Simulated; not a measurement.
**LiGe: one candidate structure**

Where does LiGe go from the start given, structure listed in a database for this formula (I4_1/amd, No. 141)?

Computed with an electronic-structure code (DFT PBE, scalar-relativistic, plane waves, PAW, unless a step's input says otherwise).

**1. Starting point**

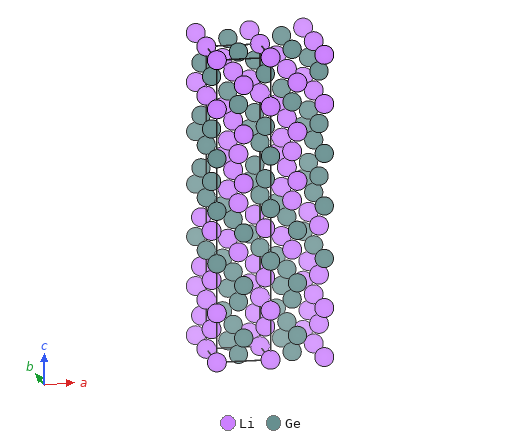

The starting structure, seen slightly off an axis (lithium purple, germanium teal). 2×2×1 cells are drawn. Atoms on the faces are drawn again on the opposite ones. The cell drawn here is the conventional one.

Structure file:

```
CELL_PARAMETERS angstrom
-2.01569 2.01569 11.50690
2.01569 -2.01569 11.50690
2.01569 2.01569 -11.50690
ATOMIC_POSITIONS crystal
Li 0.00000 0.00000 0.00000
Li 0.75000 0.25000 0.50000
Li 0.58735 0.08735 0.50000
Li 0.83735 0.83735 0.00000
Li 0.16265 0.16265 0.00000
Li 0.91265 0.41265 0.50000
Ge 0.25000 0.75000 0.50000
Ge 0.50000 0.50000 0.00000
Ge 0.42377 0.92377 0.50000
Ge 0.67377 0.67377 0.00000
Ge 0.32623 0.32623 0.00000
Ge 0.07623 0.57623 0.50000
```

**2. Quick check of gap, pressure and forces**

File input.yaml:

```yaml
crystal:
  lattice:
    - [-2.015692228, 2.015692228, 11.5068978738]
    - [2.015692228, -2.015692228, 11.5068978738]
    - [2.015692228, 2.015692228, -11.5068978738]
  atoms:
    - { symbol: Li, position: [0.0, 0.0, 0.0] }
    - { symbol: Li, position: [0.75, 0.25, 0.5] }
    - { symbol: Li, position: [0.58734543, 0.08734543, 0.5] }
    - { symbol: Li, position: [0.83734543, 0.83734543, 0.0] }
    - { symbol: Li, position: [0.16265457, 0.16265457, 0.0] }
    - { symbol: Li, position: [0.91265457, 0.41265457, 0.5] }
    - { symbol: Ge, position: [0.25, 0.75, 0.5] }
    - { symbol: Ge, position: [0.5, 0.5, 0.0] }
    - { symbol: Ge, position: [0.42376955, 0.92376955, 0.5] }
    - { symbol: Ge, position: [0.67376955, 0.67376955, 0.0] }
    - { symbol: Ge, position: [0.32623045, 0.32623045, 0.0] }
    - { symbol: Ge, position: [0.07623045, 0.57623045, 0.5] }
basis:
  ecutwfc: 420
kpoints:
  mp_grid: { grid: [6, 6, 6] }
hamiltonian:
  xc: pbe
scf:
  occupations: { method: gaussian, width: 0.1 }
  lower_state_search: "off"
output:
  forces: true
  stress: true
  eigenvalues: true
```

Started as:

```sh
dft run input.yaml --threads 1 --pin off --max-ram 2560MiB --backend cpu --events-out ev --progress --plain --runs-dir out
```

Output, cut to the lines that bear on the results:

```text
Warning: RAYON_NUM_THREADS=1 ignored (pool sized by the plan → 1); use --threads N
[...]
Pseudopotentials: kind: paw
Pseudopotential: Li, paw, valence charge 3, recommended cutoff 420 eV (normal), Li.paw
Pseudopotential: Ge, paw, valence charge 14, recommended cutoff 420 eV (normal), Ge.paw
Functional definition: PBE
[...]
Crystal: 12 atoms, lattice volume = 187.011 Å³
Basis set: ecut = 420 eV, 3651 PW (Γ), FFT grids on a1+a3, a2+a3, a3, exchange–correlation on 54×54×160 points (8 copies of the dense FFT grid, shifted against one another)
Bands: 63, of which v1, the nominal top of the filled ones, is band 51 counted from 1 (50 counted from 0)
Symmetry: 16 space group operations
[...]
Entropy (-TS):   -0.010375 eV (-0.865 meV/atom)
Fermi energy:    7.900360 eV
[...]
--- Forces (eV/Å), atoms counted from 1 ---
  atom   1  Li     0.00000000     0.00000000     0.00000000
  atom   2  Li     0.00000000    -0.00000000     0.00000000
  atom   3  Li     0.00000000    -0.00000000    -0.01688049
  atom   4  Li     0.00000000     0.00000000    -0.01688049
  atom   5  Li     0.00000000     0.00000000     0.01688049
  atom   6  Li     0.00000000    -0.00000000     0.01688049
  atom   7  Ge     0.00000000     0.00000000     0.00000000
  atom   8  Ge     0.00000000     0.00000000     0.00000000
[...]
--- Stress (GPa, compression-positive) ---
        1.429388       0.000000      -0.000000
        0.000000       1.429388       0.000000
       -0.000000       0.000000       1.902230
  P = ⅓ Tr σ = 1.5870 GPa (15.870 kbar)
--- Band table (eV; the first three rows and the last of 30) ---
[...]
```

Run time: 12 s. Hardware: 1 thread of Intel Xeon 6975P-C (Granite Rapids), shared host; peak memory 0.61 GiB.

From the probe: pressure 1.6 GPa, largest force 0.14 eV/Å, gap on this mesh none (metal). By this gap the next run takes a mesh of 14×14×14.

(Part 1 of 3 ends here.)
